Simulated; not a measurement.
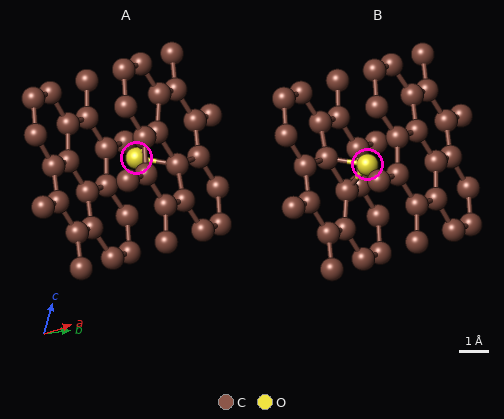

The two relaxed end points of a path for a defect cell of composition C32O (33 atoms in the cell). A ball-and-stick model of the atoms within 4.6 Å of the middle of the path, seen from a free direction. The moving atom is ringed, with any periodic copies. Bonds to atoms that aren't drawn are left out.

Method: DFT PBE+D3(BJ), scalar-relativistic, plane waves, PAW.

Set-up: plane-wave cutoff 420 eV; k-point mesh 4 × 4 × 4; Gaussian smearing 0.1 eV; 5 movable images; climbing image.

**What barrier does the band find between them, and by what path?**

The barrier is about 1.10 eV in both directions, with image 3 at the top; the ends have the same energy. The O atom travels furthest, 0.86 Å from end to end, along −a, on a straight line. At the highest image its nearest neighbour (C) is 1.94 Å away, against 1.46 Å at the start, and the surrounding atoms stand up to 0.03 Å off the mean of their end positions. Breaking: 2 C–O (1.46 → 2.50 Å). Forming: 2 C–O (2.50 → 1.46 Å). The band converged in 4 iterations. The largest component of the band force went from 0.81 to 0.045 eV/Å. The climbing image converged on the top of the path. Its curvatures weren't checked.

Energies of the converged images:

| image | path (Å) | E (eV) |
| --- | --- | --- |
| 0 | 0.00 | 0.000 |
| 1 | 0.20 | 0.147 |
| 2 | 0.40 | 0.764 |
| 3 | 0.60 | 1.100 |
| 4 | 0.80 | 0.764 |
| 5 | 1.00 | 0.147 |
| 6 | 1.20 | 0.000 |

The geometry at the top of the path:

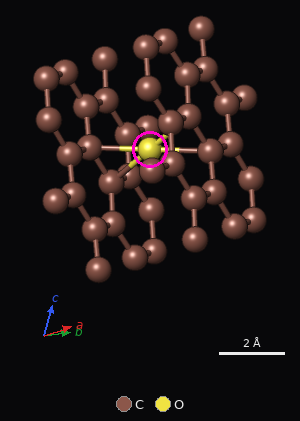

Limits of the set-up: the periodic images lie only 7.1 Å apart, so the values are limited by the cell's size.

Cost: 5.2 min on 4 threads of AMD EPYC 9R45 96-Core Processor (Zen 5), with other jobs on the host, peak memory 4.3 GiB.
